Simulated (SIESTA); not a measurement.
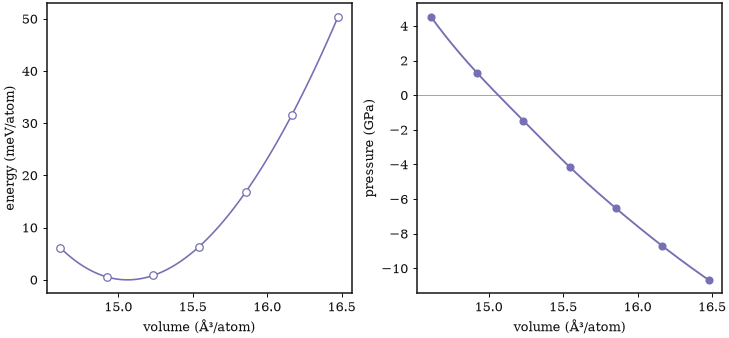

Method: DFT in numerical atomic orbitals with pseudopotentials, no spin polarisation; energies at scaled volumes of the given cell, shape and fractions fixed, counted from the fit's minimum, third-order Birch-Murnaghan fit (SIESTA 5.4.2). Level: PBEsol.

- k mesh: 7×7×7
- occupations: Fermi–Dirac
- smearing width: 0.05 eV
- potentials: PseudoDojo 0.4 standard, converted to PSML, two zetas on semicore shells
- program settings: basis DZP, mesh cutoff 800 Ry

Cell as given: a = 4.447 Å, b = 4.447 Å, c = 4.447 Å, α = 60.00°, β = 60.00°, γ = 60.00°; 4 atoms.

Energy and pressure against volume for Ti₃Si, space group Fm-3m (No. 225).

A third-order Birch–Murnaghan fit gives V0 = 15.06 Å³/atom, B0 = 139 GPa and B′ = 3.5. The energy is 6.14 meV/atom at volume 14.61 Å³/atom and 50.42 meV/atom at 16.48 Å³/atom; the lowest computed point is at volume 14.92 Å³/atom (0.57 meV/atom), and no other minimum shows. The pressure falls from 4.54 GPa at volume 14.61 Å³/atom to −10.66 GPa at 16.48 Å³/atom, and changes sign near 15.07 Å³/atom.

Caveats: mulliken charges of long orbitals.

The PBEsol equation of state behind this (4 atoms in its input) took 16 min of wall time on one thread of Arm Neoverse V2. The host was shared with other jobs.
